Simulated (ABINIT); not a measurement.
# Phonon calculation, with input and output: Cu (part 2 of 2)

The same run, continued: Cu (P6₃/mmc, 2 atoms in the cell); Kohn-Sham DFT of a periodic cell, LDA, PseudoDojo NC SR LDA v0.4.1 standard, no spin polarisation (ABINIT 10.8.3); cutoff 1251.72 eV, 14×14×8 k-mesh, Gaussian smearing of 0.2 eV. The structure derives from a Materials Project entry.

Geometry of the input (Å; fractional positions):
```
2.5341  0.0000  0.0000
-1.2670  2.1946  0.0000
0.0000  0.0000  4.1126
Cu 0.6667  0.3333  0.7500
Cu 0.3333  0.6667  0.2500
```

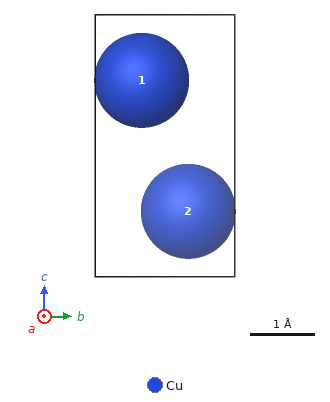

**Figure 1.** The input geometry (spheres-only view of the cell of the calculation, along the a axis; atoms are numbered from 1 in the order of the input). An atom can appear more than once, as a periodic image.

**What the program printed, continued**
```
--- !EnergyTerms
iteration_state     : {dtset: 1, }
comment             : Components of total free energy in Hartree
kinetic             :  1.73637139830864E+02
hartree             :  1.10872033709764E+02
xc                  : -4.60711018137353E+01
Ewald energy        : -2.44891503507733E+02
psp_core            :  1.07139083814956E+01
local_psp           : -3.16095102078810E+02
non_local_psp       : -6.70879442477804E+01
internal            : -3.78922569725935E+02
'-kT*entropy'       : -6.62166644228930E-04
total_energy        : -3.78923231892580E+02
total_energy_eV     : -1.03110264206044E+04
band_energy         : -3.57040804384341E+01
...

 Cartesian components of stress tensor (hartree/bohr^3)
  sigma(1 1)=  3.02721838E-04  sigma(3 2)=  0.00000000E+00
  sigma(2 2)=  3.02721833E-04  sigma(3 1)=  0.00000000E+00
  sigma(3 3)=  2.50635497E-04  sigma(2 1)=  8.40537490E-13

-Cartesian components of stress tensor (GPa)         [Pressure= -8.3956E+00 GPa]
- sigma(1 1)=  8.90638397E+00  sigma(3 2)=  0.00000000E+00
- sigma(2 2)=  8.90638381E+00  sigma(3 1)=  0.00000000E+00
- sigma(3 3)=  7.37395092E+00  sigma(2 1)=  2.47294667E-08

================================================================================
== DATASET  2 ==================================================================

--- !DatasetInfo
iteration_state: {dtset: 2, }
dimensions: {natom: 2, nkpt: 788, mband: 27, nsppol: 1, nspinor: 1, nspden: 1, mpw: 2340, }
cutoff_energies: {ecut:  46.0, pawecutdg:  -1.0, }
electrons: {nelect:   3.80000000E+01, charge:   0.00000000E+00, occopt:   7.00000000E+00, tsmear:   7.34986444E-03, }
meta: {optdriver: 1, rfphon: 1, }
...

 mkfilename : getwfk/=0, take file _WFK from output of DATASET   1.

 Exchange-correlation functional for the present dataset will be:
  LDA: Perdew-Wang 92 LSD fit to Ceperley-Alder data - ixc=7
  J.P.Perdew and Y.Wang, PRB 45, 13244 (1992)

 Real(R)+Recip(G) space primitive vectors, cartesian coordinates (Bohr,Bohr^-1):
 R(1)=  4.7887487  0.0000000  0.0000000  G(1)=  0.2088228  0.1205639  0.0000000
 R(2)= -2.3943743  4.1471780  0.0000000  G(2)=  0.0000000  0.2411278  0.0000000
 R(3)=  0.0000000  0.0000000  7.7716329  G(3)=  0.0000000  0.0000000  0.1286731
 Unit cell volume ucvol=  1.5434302E+02 bohr^3
 Angles (23,13,12)=  9.00000000E+01  9.00000000E+01  1.20000000E+02 degrees
 setup1 : take into account q-point for computing boxcut.

 getcut: wavevector=  0.0000  0.0000  0.0000  ngfft=  30  30  48
         ecut(hartree)=     46.000   => boxcut(ratio)=   2.02295
--------------------------------------------------------------------------------

 ==>  initialize data related to q vector <==

 The list of irreducible perturbations for this q vector is:
    1)    idir= 1    ipert=   1
    2)    idir= 3    ipert=   1

================================================================================

 The perturbation idir=   2  ipert=   1 is
 symmetric of a previously calculated perturbation.
 So, its SCF calculation is not needed.

 The perturbation idir=   1  ipert=   2 is
 symmetric of a previously calculated perturbation.
 So, its SCF calculation is not needed.

 The perturbation idir=   2  ipert=   2 is
 symmetric of a previously calculated perturbation.
 So, its SCF calculation is not needed.

 The perturbation idir=   3  ipert=   2 is
 symmetric of a previously calculated perturbation.
 So, its SCF calculation is not needed.

--------------------------------------------------------------------------------
 Perturbation wavevector (in red.coord.)   0.000000  0.000000  0.000000
 Perturbation : displacement of atom   1   along direction   1
 Found     2 symmetries that leave the perturbation invariant.
 symkpt : the number of k-points, thanks to the symmetries,
 is reduced to   500 .

--------------------------------------------------------------------------------

--------------------------------------------------------------------------------

 dfpt_looppert : total number of electrons, from k and k+q
  fully or partially occupied states are    3.800000E+01 and    3.800000E+01.
 Initialisation of the first-order wave-functions :
  ireadwf=   0

--- !BeginCycle
iteration_state: {dtset: 2, }
solver: {iscf: 7, nstep: 80, nline: 4, wfoptalg: 0, }
tolerances: {tolvrs: 1.00E-09, }
...

     iter   2DEtotal(Ha)        deltaE(Ha) residm    vres2
-ETOT  1   5.5169036514411     -1.132E+04 1.186E+01 1.138E+03
 ETOT  2  0.37062802038542     -5.146E+00 6.172E-01 1.146E+02
 ETOT  3  0.31232787440911     -5.830E-02 8.461E-02 1.105E+00
 ETOT  4  0.31179531635041     -5.326E-04 9.185E-02 2.462E-02
 ETOT  5  0.31179708243815      1.766E-06 4.431E-02 3.538E-02
 ETOT  6  0.31178665695677     -1.043E-05 5.547E-02 3.253E-03
 ETOT  7  0.31178561148170     -1.045E-06 2.757E-02 4.237E-05
 ETOT  8  0.31178558142653     -3.006E-08 3.587E-02 1.726E-06
 ETOT  9  0.31178558013141     -1.295E-09 1.777E-02 8.541E-09
 ETOT 10  0.31178558022418      9.277E-11 2.353E-02 1.849E-11

 At SCF step   10       vres2   =  1.85E-11 < tolvrs=  1.00E-09 =>converged.
================================================================================

 ----iterations are completed or convergence reached----

 Mean square residual over all n,k,spin=   31.041E-07; max=  23.535E-03

 2DEtotal=    0.3117855802E+00 Ha. Also 2DEtotal=    0.848411784941E+01 eV
    (2DErelax=   -1.1322564739E+04 Ha. 2DEnonrelax=    1.1322876525E+04 Ha)
    (  non-var. 2DEtotal :    3.1178656706E-01 Ha)

--------------------------------------------------------------------------------
 Perturbation wavevector (in red.coord.)   0.000000  0.000000  0.000000
 Perturbation : displacement of atom   1   along direction   3
 Found     6 symmetries that leave the perturbation invariant.
 symkpt : the number of k-points, thanks to the symmetries,
 is reduced to   168 .

--------------------------------------------------------------------------------

--------------------------------------------------------------------------------

 dfpt_looppert : total number of electrons, from k and k+q
  fully or partially occupied states are    3.800000E+01 and    3.800000E+01.
 Initialisation of the first-order wave-functions :
  ireadwf=   0

--- !BeginCycle
iteration_state: {dtset: 2, }
solver: {iscf: 7, nstep: 80, nline: 4, wfoptalg: 0, }
tolerances: {tolvrs: 1.00E-09, }
...

     iter   2DEtotal(Ha)        deltaE(Ha) residm    vres2
-ETOT  1   17.624818242563     -3.132E+04 2.148E+01 1.762E+03
 ETOT  2   4.8482465889509     -1.278E+01 3.771E-01 2.290E+03
 ETOT  3   4.4662263166582     -3.820E-01 1.257E-01 1.122E+02
 ETOT  4   4.4470649555886     -1.916E-02 7.698E-02 3.657E+00
 ETOT  5   4.4466314548707     -4.335E-04 4.305E-02 2.929E-01
 ETOT  6   4.4465237032499     -1.078E-04 6.997E-02 8.806E-02
 ETOT  7   4.4465062292119     -1.747E-05 4.546E-02 2.589E-02
 ETOT  8   4.4464958074940     -1.042E-05 9.622E-02 2.344E-04
 ETOT  9   4.4464957612989     -4.620E-08 6.654E-02 7.463E-06
 ETOT 10   4.4464957601239     -1.175E-09 1.049E-01 4.970E-09
 ETOT 11   4.4464957596473     -4.766E-10 7.689E-02 3.957E-10

 At SCF step   11       vres2   =  3.96E-10 < tolvrs=  1.00E-09 =>converged.
================================================================================

 ----iterations are completed or convergence reached----

 Mean square residual over all n,k,spin=   18.307E-06; max=  76.891E-03

 2DEtotal=    0.4446495760E+01 Ha. Also 2DEtotal=    0.120995313557E+03 eV
    (2DErelax=   -3.1328549392E+04 Ha. 2DEnonrelax=    3.1332995888E+04 Ha)
    (  non-var. 2DEtotal :    4.4465031524E+00 Ha)

================================================================================

 ---- first-order wavefunction calculations are completed ----

 ==> Compute Derivative Database <==

  Dynamical matrix, in cartesian coordinates,
   if specified in the inputs, asr has been imposed
     j1       j2             matrix element
  dir pert dir pert     real part    imaginary part

   1    1   1    1         0.0135116359        -0.0000000000
   1    1   1    2        -0.0135116359         0.0000000000

   2    1   2    1         0.0135116360         0.0000000000
   2    1   2    2        -0.0135116360        -0.0000000000

   3    1   3    1         0.0735795051         0.0000000000
   3    1   3    2        -0.0735795051        -0.0000000000

   1    2   1    1        -0.0135116359        -0.0000000000
   1    2   1    2         0.0135116359         0.0000000000

   2    2   2    1        -0.0135116360         0.0000000000
   2    2   2    2         0.0135116360        -0.0000000000

   3    2   3    1        -0.0735795051         0.0000000000
   3    2   3    2         0.0735795051        -0.0000000000

  Phonon wavevector (reduced coordinates) :  0.00000  0.00000  0.00000
 Phonon energies in Hartree :
   0.000000E+00  0.000000E+00  0.000000E+00  4.829974E-04  4.829974E-04
   1.127118E-03
 Phonon frequencies in cm-1    :
   0.000000E+00  0.000000E+00  0.000000E+00  1.060057E+02  1.060057E+02
   2.473737E+02

== END DATASET(S) ==============================================================
================================================================================

 -outvars: echo values of variables after computation  --------
            acell      4.7887486792E+00  4.7887486793E+00  7.7716328581E+00 Bohr
           etotal1    -3.7892323189E+02
           etotal2     4.4464957596E+00
            fcart1     1.1245715336E-28 -1.9478150329E-28 -0.0000000000E+00
                      -1.1245715336E-28  1.9478150329E-28 -0.0000000000E+00
            fcart2     0.0000000000E+00  0.0000000000E+00  0.0000000000E+00
                       0.0000000000E+00  0.0000000000E+00  0.0000000000E+00
            rprim      1.0000000000E+00  0.0000000000E+00  0.0000000000E+00
                      -5.0000000000E-01  8.6602540380E-01  0.0000000000E+00
                       0.0000000000E+00  0.0000000000E+00  1.0000000000E+00
           strten1     3.0272183805E-04  3.0272183263E-04  2.5063549734E-04
                       0.0000000000E+00  0.0000000000E+00  8.4053748978E-13
           strten2     0.0000000000E+00  0.0000000000E+00  0.0000000000E+00
                       0.0000000000E+00  0.0000000000E+00  0.0000000000E+00
           xangst      1.2670483340E+00  7.3153069676E-01  3.0844282479E+00
                      -1.7639069697E-11  1.4630613935E+00  1.0281427493E+00
             xred      6.6666666667E-01  3.3333333333E-01  7.5000000000E-01
                       3.3333333333E-01  6.6666666667E-01  2.5000000000E-01
 Calculation completed.
```

**File anaddb.abo**
```
.Version 10.8.3 of ANADDB
================================================================================

 -outvars_anaddb: echo values of input variables ----------------------

 Miscellaneous information :
       eivec         1
         asr         2
      chneut         0
 First list of wavevector (reduced coord.) :
       nph1l         1
       qph1l
                     0.00000000E+00  0.00000000E+00  0.00000000E+00    1.000E+00

================================================================================

 read the DDB information and perform some checks

  ==== Info on the Cryst% object ====
 Real(R)+Recip(G) space primitive vectors, cartesian coordinates (Bohr,Bohr^-1):
 R(1)=  4.7887487  0.0000000  0.0000000  G(1)=  0.2088228  0.1205639  0.0000000
 R(2)= -2.3943743  4.1471780  0.0000000  G(2)=  0.0000000  0.2411278  0.0000000
 R(3)=  0.0000000  0.0000000  7.7716329  G(3)=  0.0000000  0.0000000  0.1286731
 Unit cell volume ucvol=  1.5434302E+02 bohr^3
 Angles (23,13,12)=  9.00000000E+01  9.00000000E+01  1.20000000E+02 degrees
 Time-reversal symmetry is present
 Reduced atomic positions [iatom, xred, symbol]:
    1)    0.6666667  0.3333333  0.7500000  Cu
    2)    0.3333333  0.6666667  0.2500000  Cu

 DDB file with 3 blocks has been read.

================================================================================

 Treat the first list of vectors

  Phonon wavevector (reduced coordinates) :  0.00000  0.00000  0.00000
 Phonon energies in Hartree :
   0.000000E+00  0.000000E+00  0.000000E+00  4.829974E-04  4.829974E-04
   1.127118E-03
 Phonon frequencies in cm-1    :
   0.000000E+00  0.000000E+00  0.000000E+00  1.060057E+02  1.060057E+02
   2.473737E+02

 Eigendisplacements
 (will be given, for each mode : in cartesian coordinates
   for each atom the real part of the displacement vector,
   then the imaginary part of the displacement vector - absolute values smaller than 1.0d-7 are set to zero)
  Mode number    1   Energy    0.000000E+00
 Attention : low frequency mode.
   (Could be unstable or acoustic mode)
   1  0.00000000E+00  0.00000000E+00 -2.07759476E-03
      0.00000000E+00  0.00000000E+00  0.00000000E+00
   2  0.00000000E+00  0.00000000E+00 -2.07759476E-03
      0.00000000E+00  0.00000000E+00  0.00000000E+00
  Mode number    2   Energy    0.000000E+00
 Attention : low frequency mode.
   (Could be unstable or acoustic mode)
   1  0.00000000E+00  2.07759476E-03  0.00000000E+00
      0.00000000E+00  0.00000000E+00  0.00000000E+00
   2  0.00000000E+00  2.07759476E-03  0.00000000E+00
      0.00000000E+00  0.00000000E+00  0.00000000E+00
  Mode number    3   Energy    0.000000E+00
 Attention : low frequency mode.
   (Could be unstable or acoustic mode)
   1  2.07759476E-03  0.00000000E+00  0.00000000E+00
      0.00000000E+00  0.00000000E+00  0.00000000E+00
   2  2.07759476E-03  0.00000000E+00  0.00000000E+00
      0.00000000E+00  0.00000000E+00  0.00000000E+00
  Mode number    4   Energy    4.829974E-04
   1  2.40120407E-04 -2.06367202E-03  0.00000000E+00
      0.00000000E+00  0.00000000E+00  0.00000000E+00
   2 -2.40120407E-04  2.06367202E-03  0.00000000E+00
      0.00000000E+00  0.00000000E+00  0.00000000E+00
  Mode number    5   Energy    4.829974E-04
   1  2.06367202E-03  2.40120407E-04  0.00000000E+00
      0.00000000E+00  0.00000000E+00  0.00000000E+00
   2 -2.06367202E-03 -2.40120407E-04  0.00000000E+00
      0.00000000E+00  0.00000000E+00  0.00000000E+00
  Mode number    6   Energy    1.127118E-03
   1  0.00000000E+00  0.00000000E+00  2.07759476E-03
      0.00000000E+00  0.00000000E+00  0.00000000E+00
   2  0.00000000E+00  0.00000000E+00 -2.07759476E-03
      0.00000000E+00  0.00000000E+00  0.00000000E+00

 Analysis of degeneracies and characters (maximum tolerance=1.00E-06 a.u.)
 For each vibration mode, or group of modes if degenerate,
 the characters are given for each symmetry operation (see the list in the log file).
 Symmetry characters of vibration mode #   1
       degenerate with vibration modes #   2 to    3
  3.0 -3.0  1.0 -1.0  2.0 -2.0  1.0 -1.0  0.0 -0.0  1.0 -1.0 -1.0  1.0  1.0 -1.0
  0.0  0.0  1.0 -1.0  2.0 -2.0  1.0 -1.0
 Symmetry characters of vibration mode #   4
        degenerate with vibration mode #   5
  2.0  2.0 -0.0 -0.0 -1.0 -1.0 -0.0 -0.0 -1.0 -1.0  0.0  0.0  2.0  2.0 -0.0 -0.0
 -1.0 -1.0 -0.0 -0.0 -1.0 -1.0  0.0  0.0
 Symmetry characters of vibration mode #   6
  1.0  1.0 -1.0 -1.0 -1.0 -1.0  1.0  1.0  1.0  1.0 -1.0 -1.0 -1.0 -1.0  1.0  1.0
  1.0  1.0 -1.0 -1.0 -1.0 -1.0  1.0  1.0

================================================================================

 anaddb : the run completed successfully.
```

**Summary**

| quantity | value |
| --- | --- |
| outcome | converged |
| space group (tolerance 0.01 Å) | P6₃/mmc (194) |
| electrons treated | 38 |
| free energy | −10311.0264 eV |
| Fermi energy | 9.933 eV |
| gap on the k-point mesh | none (metallic) |
| pressure | −8.40 GPa |
| largest force (length of the vector) | under 0.001 eV/Å |

The cell is under a tension of 8.4 GPa at this level, so it is not at its volume of zero pressure.

Hardware: 4 MPI ranks of AMD EPYC 9R45 (Zen 5). The host was shared with other jobs.
